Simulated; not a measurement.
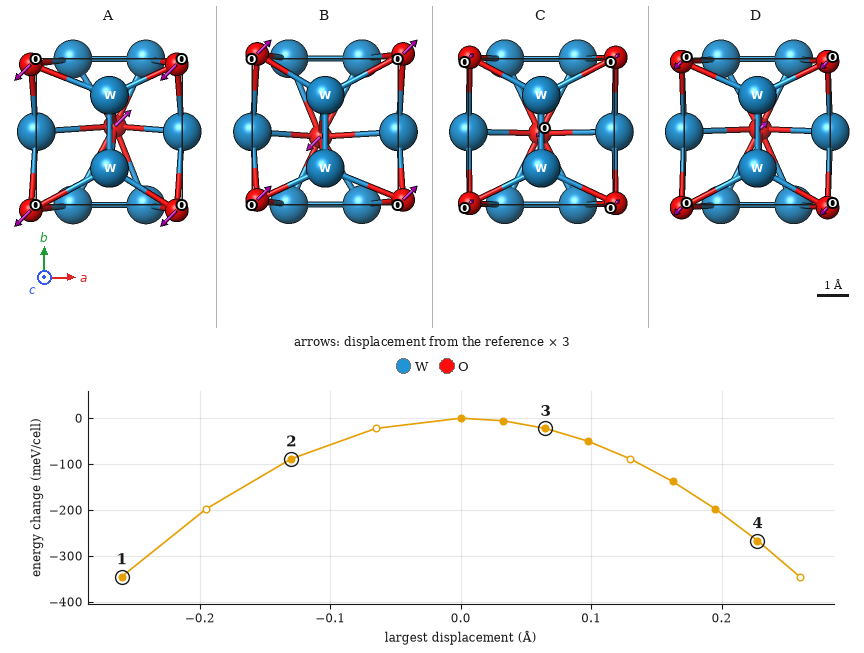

A scan of a crystal of W3O (Pm-3n): a normal mode at the zone centre (one arbitrary combination within a set of 3 degenerate modes) is frozen in with the cell fixed, the amplitude being the largest displacement of an atom. The frames are shuffled; the numbered points of the plot belong to them. Hollow markers are points alike by symmetry, not computed again. The picture is a ball-and-stick view of the cell of the calculation, seen along the c axis. Purple arrows: displacements from the reference.

Computed with DFT PBEsol, scalar-relativistic, plane waves, PAW. Settings: plane-wave cutoff 420 eV; k-point mesh 8 × 8 × 8; occupations gaussian; smearing width 0.15 eV; no spin polarisation. Energies (free energies at the smearing named) are counted from the relaxed crystal.

Match the frames to the points.

Point 1 is frame A (the amplitude −0.26 Å, −345 meV/cell); 2 is frame D (the amplitude −0.13 Å, −88 meV/cell); 3 is frame C (the amplitude 0.065 Å, −22 meV/cell); 4 is frame B (the amplitude 0.2275 Å, −266 meV/cell). The harmonic wavenumber of the mode is 297i cm⁻¹, so the reference is unstable against it. The lowest computed point lies at the amplitude −0.26 Å and 0.26 Å (by symmetry) (−345 meV/cell). A local maximum lies at 0.00 Å (0 meV/cell). The energy is still falling at the end of the range, so the minimum along this coordinate lies there or beyond. The end points stand at −345 meV/cell (−0.26 Å) and −345 meV/cell (0.26 Å). The reference isn't the lowest point: the distortion gains at least 345 meV/cell.

Wall times, where recorded: PBEsol single point (9 runs, 8 atoms), 25 to 34 s each; PBEsol phonon run, 95 s. They ran on 2 threads of Intel Xeon at 2.5 GHz (Skylake/Cascade Lake) or Intel Xeon at 2.7 GHz. Launch command: `dft run input.yaml --threads 2 --pin off --max-ram 5120MiB --backend cpu --events-out ev --progress --plain --runs-dir out`. This isn't a like-for-like benchmark. The hosts were shared, so the times are rough. The program was a development build.
